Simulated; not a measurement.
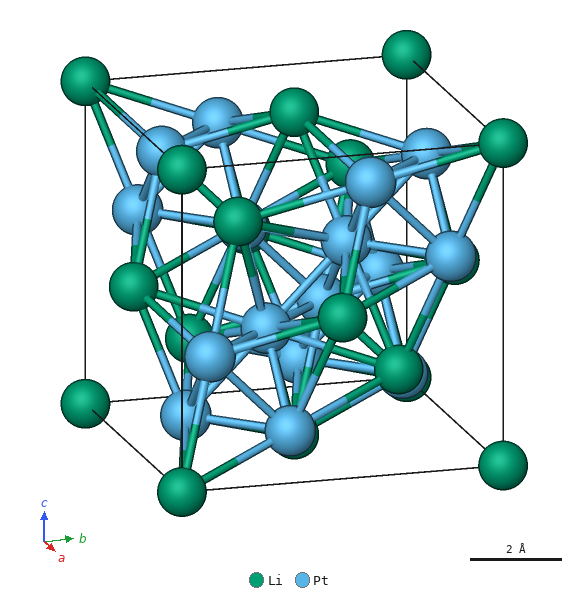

The crystal in a ball-and-stick representation, seen slightly off an axis. One conventional unit cell is framed, with atoms on its boundary repeated. Cell: a = 7.44 Å, b = 7.44 Å, c = 7.44 Å, α = 90.00°, β = 90.00°, γ = 90.00°.

Its origin is a structure as deposited in the Crystallography Open Database. Earlier steps of the study may have refined or changed the cell and positions. The program was used for an electronic-structure calculation on it.

> Characterise what is shown.

The structure is one of LiPt₂. The symmetry is that of Fd-3m (No. 227), on a face-centred cubic lattice. The arrangement is known as cubic Laves phase (C15, MgCu₂ type). Atoms per cell: 24 (8 Li, 16 Pt). Li is coordinated by twelve Pt at about 3.1 Å. Pt is surrounded by six Li and six Pt (about 3.1 Å to Li, 2.6 Å to Pt). The bonds build a three-dimensional framework.

Electronic-structure method: DFT PBE, scalar-relativistic, plane waves, PAW. Parameters: E_cut = 420 eV, k-points about 0.18 Å⁻¹ apart, Gaussian smearing of 0.1 eV, no spin polarisation.

> Is it conducting or gapped at this level?

A metal: bands cross the Fermi level.

> How charged are the atoms, by the Bader scheme?

Li +0.89 e; Pt -0.44 e.

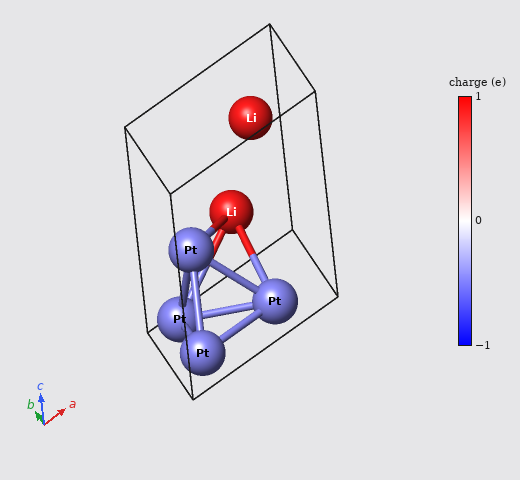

The atoms coloured by those charges. The run's cell of 6 atoms is drawn, so axes and origin can differ from the first picture.

> Has the structure come to rest?

Yes. All forces vanish to within 0.01 eV/Å. The pressure is 0.0 GPa, close to zero.

Cost: the PBE single point behind this (6 atoms in its input) took 64 s on one thread (processor not recorded). The program was a development build.
